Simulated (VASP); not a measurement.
# SiO2 (P4_2/mnm) in VASP: further runs, part 2 of 2

VASP 6.6.1. The steps go on from the part before.

### Step 4. Band structure, HSE06

POSCAR reads:

```
SiO2                                    
1.0
    4.1921693783      0.0000000000      0.0000000000
   -0.0000000000      4.1921693783      0.0000000000
    0.0000000000      0.0000000000      2.6825976075
  Si              O             
     2     4
Direct
     0.5000000000000000    0.5000000000000000    0.5000000000000000
     0.0000000000000000    0.0000000000000000    0.0000000000000000
     0.6941722894841821    0.6941722894841821    0.0000000000000000
     0.8058277105158179    0.1941722894841822    0.5000000000000000
     0.3058277105158179    0.3058277105158179    0.0000000000000000
     0.1941722894841822    0.8058277105158179    0.5000000000000000
```

INCAR.step1 reads:

```
  ALGO = Normal
  EDIFF = 1E-5
  ENCUT = 520
  GGA = PE
  ISIF = 2
  ISMEAR = 0
  KPAR = 8
  LASPH = T
  LCHARG = F
  LREAL = F
  LWAVE = T
  NBANDS = 25
  NELM = 60
  PREC = Accurate
  SIGMA = 0.02
```

INCAR.step2 reads:

```
  ALGO = Normal
  EDIFF = 1E-6
  ENCUT = 520
  GGA = PE
  HFSCREEN = 0.2
  ISIF = 2
  ISMEAR = 0
  ISTART = 1
  KPAR = 8
  LASPH = T
  LCHARG = F
  LHFCALC = T
  LREAL = F
  LWAVE = F
  NBANDS = 25
  NELM = 60
  PREC = Accurate
  PRECFOCK = Normal
  SIGMA = 0.02
```

KPOINTS reads:

```
k-points
0
Gamma
  5 5 8
```

KPOINTS_OPT reads:

```
path GXMGZRAZ,XR,MA
10
line-mode
reciprocal
 0.0000000000  0.0000000000  0.0000000000  G
 0.0000000000  0.5000000000  0.0000000000  X

 0.0000000000  0.5000000000  0.0000000000  X
 0.5000000000  0.5000000000  0.0000000000  M

 0.5000000000  0.5000000000  0.0000000000  M
 0.0000000000  0.0000000000  0.0000000000  G

 0.0000000000  0.0000000000  0.0000000000  G
 0.0000000000  0.0000000000  0.5000000000  Z

 0.0000000000  0.0000000000  0.5000000000  Z
 0.0000000000  0.5000000000  0.5000000000  R

 0.0000000000  0.5000000000  0.5000000000  R
 0.5000000000  0.5000000000  0.5000000000  A

 0.5000000000  0.5000000000  0.5000000000  A
 0.0000000000  0.0000000000  0.5000000000  Z

 0.0000000000  0.5000000000  0.0000000000  X
 0.0000000000  0.5000000000  0.5000000000  R

 0.5000000000  0.5000000000  0.0000000000  M
 0.5000000000  0.5000000000  0.5000000000  A
```

Potentials or basis: VASP PAW PBE potentials, release 64 (Si, O).

On the command line:

```bash
cat potpaw_PBE.64/Si/POTCAR potpaw_PBE.64/O/POTCAR > POTCAR
cp INCAR.step1 INCAR
mpirun -np 8 vasp_std > vasp.out
cp INCAR.step2 INCAR
mpirun -np 8 vasp_std > vasp.out
```

OUTCAR:

```text
EDIFF = 1E-6
   ENCUT = 520
   GGA = PE
   HFSCREEN = 0.2
   ISIF = 2
   ISMEAR = 0
   ISTART = 1
   LASPH = T
   LHFCALC = T
   LREAL = F
   NELM = 60
   PREC = Accurate
   PRECFOCK = Normal

 ion  position               nearest neighbor table
   1  0.500  0.500  0.500-   3 1.77   5 1.77   3 1.77   5 1.77   4 1.81   6 1.81
   2  0.000  0.000  0.000-   4 1.77   6 1.77   4 1.77   6 1.77   5 1.81   3 1.81
   3  0.694  0.694  0.000-   1 1.77   1 1.77   2 1.81
[... 893 lines left out ...]
  --------------------------------------------------------------------------------------
  -------------------------------------------------------------------------------------
  Total       -1.2540933     -1.2540933     -1.9840095     -0.0000000      0.0000000      0.0000000
  in kB      -42.6193921    -42.6193921    -67.4250293     -0.0000000      0.0000000      0.0000000
  external PRESSURE =     -50.8879378 kB  Pullay stress =       0.0000000 kB

 VOLUME and BASIS-vectors are now :
 -----------------------------------------------------------------------------
  energy-cutoff  :      520.00
  volume of cell :       47.14
      direct lattice vectors                 reciprocal lattice vectors
     4.192169378  0.000000000  0.000000000     0.238539980  0.000000000  0.000000000
     0.000000000  4.192169378  0.000000000     0.000000000  0.238539980  0.000000000
     0.000000000  0.000000000  2.682597607     0.000000000  0.000000000  0.372773016

 POSITION                                       TOTAL-FORCE (eV/Angst)
 -----------------------------------------------------------------------------------
      2.09608      2.09608      1.34130        -0.000000      0.000000      0.000000
      0.00000      0.00000      0.00000        -0.000000      0.000000      0.000000
      2.91009      2.91009      0.00000        -0.094021     -0.094021      0.000000
      3.37817      0.81400      1.34130         0.094021     -0.094021      0.000000
      1.28208      1.28208      0.00000         0.094021      0.094021     -0.000000
      0.81400      3.37817      1.34130        -0.094021      0.094021      0.000000
 -----------------------------------------------------------------------------------
    total drift:                                0.000017      0.000030     -0.000018

  FREE ENERGIE OF THE ION-ELECTRON SYSTEM (eV)
  ---------------------------------------------------
  free  energy   TOTEN  =       -57.4024571766 eV

  energy  without entropy=      -57.4024571766  energy(sigma->0) =      -57.40245718
```

OSZICAR.step1:

```text
N       E                     dE             d eps       ncg     rms          rms(c)
DAV:   1     0.128075994332E+03    0.12808E+03   -0.17675E+04  1532   0.123E+03
DAV:   2    -0.443603832143E+02   -0.17244E+03   -0.16650E+03  1881   0.277E+02
DAV:   3    -0.508663598751E+02   -0.65060E+01   -0.64776E+01  1965   0.512E+01
DAV:   4    -0.509093272887E+02   -0.42967E-01   -0.42953E-01  1789   0.480E+00
DAV:   5    -0.509096803305E+02   -0.35304E-03   -0.35297E-03  1995   0.408E-01    0.174E+01
DAV:   6    -0.462292987529E+02    0.46804E+01   -0.13158E+01  1881   0.244E+01    0.792E+00
DAV:   7    -0.462707783093E+02   -0.41480E-01   -0.73858E-01  1885   0.504E+00    0.291E+00
DAV:   8    -0.462849938057E+02   -0.14215E-01   -0.24785E-02  1904   0.137E+00    0.109E+00
DAV:   9    -0.462916740758E+02   -0.66803E-02   -0.93841E-03  1877   0.826E-01    0.263E-01
DAV:  10    -0.462918882254E+02   -0.21415E-03   -0.50475E-04  1854   0.159E-01    0.453E-02
DAV:  11    -0.462918646042E+02    0.23621E-04   -0.92714E-05  1935   0.690E-02    0.751E-03
DAV:  12    -0.462918655044E+02   -0.90021E-06   -0.51373E-06  1181   0.166E-02
   1 F= -.46291866E+02 E0= -.46291866E+02  d E =-.252087E-16
```

Run time: 31 min. Hardware: 8 MPI ranks of Intel Xeon 6975P-C (Granite Rapids), shared host; peak memory 0.37 GiB.

Results:

```
Free energy             : -57.4025 eV
Pressure                : -5.1 GPa
Largest force           : 0.133 eV/Å
Band gap on the k mesh  : 7.48 eV, direct
Band gap along the path : 7.48 eV, direct
```

Forces on the atoms (eV/Å):
```
Si   0.000  0.000  0.000
Si   0.000  0.000  0.000
O   -0.094 -0.094  0.000
O    0.094 -0.094  0.000
O    0.094  0.094  0.000
O   -0.094  0.094  0.000
```

Levels at the corners of the path, in eV from the valence-band top:
```csv
point,band 12,band 13,band 14,band 15,band 16,band 17,band 18,band 19,band 20,band 21
Γ,-3.05,-2.41,-0.81,-0.81,0.00,7.48,8.67,10.48,10.48,13.16
X,-3.98,-2.58,-2.58,-1.06,-1.06,9.76,9.76,11.10,11.10,13.23
X,-3.98,-2.58,-2.58,-1.06,-1.06,9.76,9.76,11.10,11.10,13.23
M,-3.19,-2.70,-2.70,-2.38,-2.38,9.46,9.46,12.15,12.15,15.52
M,-3.19,-2.70,-2.70,-2.38,-2.38,9.46,9.46,12.15,12.15,15.52
Γ,-3.05,-2.41,-0.81,-0.81,0.00,7.48,8.67,10.48,10.48,13.16
Γ,-3.05,-2.41,-0.81,-0.81,0.00,7.48,8.67,10.48,10.48,13.16
Z,-4.61,-3.20,-3.20,-2.80,-2.80,11.26,11.26,14.87,14.88,15.12
Z,-4.61,-3.20,-3.20,-2.80,-2.80,11.26,11.26,14.87,14.87,15.12
R,-4.02,-2.24,-2.24,-1.83,-1.83,10.90,10.90,11.97,11.97,14.43
R,-4.02,-2.24,-2.24,-1.83,-1.83,10.90,10.90,11.97,11.97,14.43
A,-4.47,-1.77,-1.77,-1.64,-1.64,9.18,9.18,13.15,13.15,13.86
A,-4.47,-1.77,-1.77,-1.64,-1.64,9.18,9.18,13.15,13.15,13.86
Z,-4.61,-3.20,-3.20,-2.80,-2.80,11.26,11.26,14.87,14.87,15.12
X,-3.98,-2.58,-2.58,-1.06,-1.06,9.76,9.76,11.10,11.10,13.23
R,-4.02,-2.24,-2.24,-1.83,-1.83,10.90,10.90,11.97,11.97,14.43
M,-3.19,-2.70,-2.70,-2.38,-2.38,9.46,9.46,12.15,12.15,15.52
A,-4.47,-1.77,-1.77,-1.64,-1.64,9.18,9.18,13.15,13.15,13.86
```

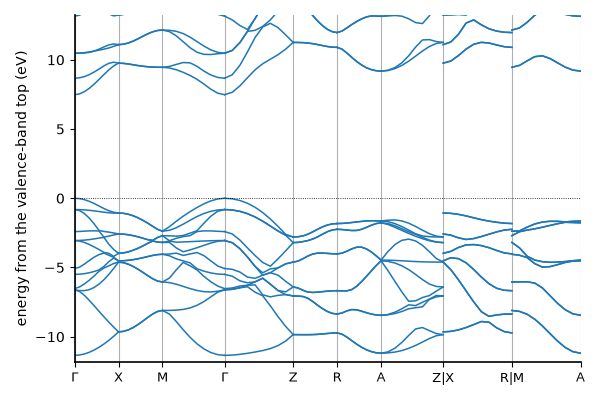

Bands along the path. Deeper bands lie below the picture.

Caveat: the PAW data sets were made with another functional, which shifts forces and pressure a little.

### Step 5. Summary

| level | spin | k mesh | grid for exact exchange (PRECFOCK) | screening parameter | gap on the mesh (eV) |
| --- | --- | --- | --- | --- | --- |
| PBEsol | off | 6 × 6 × 9 | - | - | 5.34 |
| PBEsol | non-collinear, zero start, SOC | 6 × 6 × 9 | - | - | - |
| HSE06 | off | 5 × 5 × 8 | Normal | 0.2 1/A | 7.48 |

Alike in all rows: task band structure; potentials or basis VASP PAW PBE potentials, release 64 (Si, O); cell as given; cutoff (eV) 520; smearing gaussian 0.02 eV.

Caveats: the PAW data sets were made with another functional, which shifts forces and pressure a little.

Total energies depend on the potentials used, so only differences within one code and one set of settings carry meaning.
